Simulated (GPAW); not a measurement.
System: MoTe$_{2}$, space group P6_3/mmc, 6 atoms in the cell.

Space group P6_3/mmc (No. 194). a = 3.518 Å, b = 3.518 Å, c = 13.974 Å, α = 90.00°, β = 90.00°, γ = 120.00°
```json
{"atom": "Te", "site": "4f", "symmetry": "3m.", "x": "0.6667", "y": "0.3333", "z": "0.3790"}
{"atom": "Mo", "site": "2c", "symmetry": "-6m2", "x": "0.6667", "y": "0.3333", "z": "0.7500"}
```

Level of theory: PBEsol, Mo d U = 2 eV, PAW data sets generated in the run's folder for this functional, no spin polarisation, no spin-orbit coupling, 6×6×2 k mesh, 600 eV cutoff, Fermi-Dirac smearing of 0.05 eV; code GPAW 26.7.0.

What does the calculation give for the electronic structure? The path is Γ–M–K–Γ|A–L–H–A|L–M|K–H.

The bands leave a gap. The gap along this path is 0.70 eV and indirect, from the valence-band top at Γ to the conduction-band bottom between K and Γ; the smallest direct gap is 1.03 eV, at K. At K the top valence band lies only 0.09 eV lower. The top valence level at Γ is a single band, not degenerate (spin aside). The top valence band spans 1.0 eV and the lowest conduction band 2.2 eV. The direct gaps are 1.19 eV at H, 1.03 eV at K and 1.75 eV at L.

Spin-orbit coupling is left out, which matters for Te and Mo.

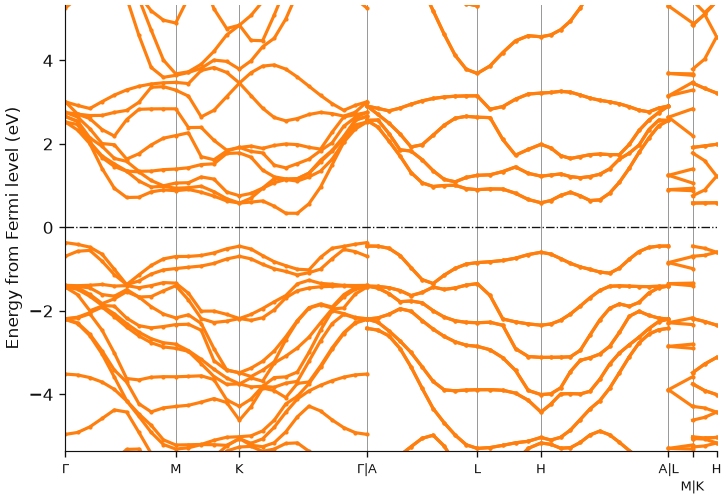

Band structure. Energies are counted from the Fermi level.

Run time: the PBEsol+U band structure behind this (6 atoms in its input) took 3.2 min (wall time) on one thread of Intel Xeon Platinum 8488C (Sapphire Rapids). The host was shared, so the time is rough.
